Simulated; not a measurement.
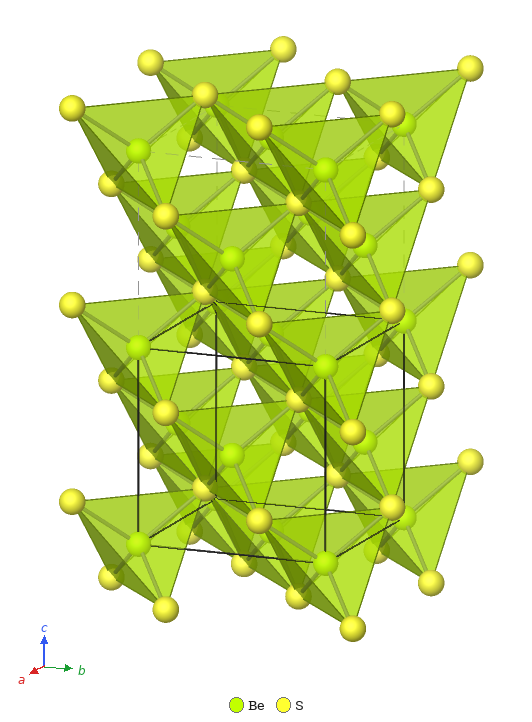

Structure drawing (polyhedral), viewed slightly off an axis. One conventional unit cell is drawn solid; the view covers 1×1×2 cells. A few atoms beyond the faces are included.

BeS, space group F-43m (No. 216), a = 4.87 Å, b = 4.87 Å, c = 4.87 Å, α = 90.00°, β = 90.00°, γ = 90.00°.

Level of theory and settings: unnamed code, DFT, PBE, plane waves, PAW, E_cut = 420 eV, k-points about 0.28 Å⁻¹ apart, no spin polarisation.

**What does the calculation say: metal or gapped?**

An insulator at this level, with a gap of 3.14 eV, indirect; the smallest direct gap is 5.66 eV.

**What is the electronic dielectric constant?**

ε∞ averages 5.3.

Origin of the cell: a structure as deposited in the Crystallography Open Database. Earlier steps of the study may have refined or changed the cell and positions. It went into a calculation with the program.

Time and hardware: the run behind this (2 atoms in its input) took 12 s of wall time on 2 threads (processor not recorded). Command: `dft run input.yaml --threads 2 --pin off --max-ram 2211MiB --backend cpu --events-out ev --progress --plain --runs-dir out`. The program was a development build.
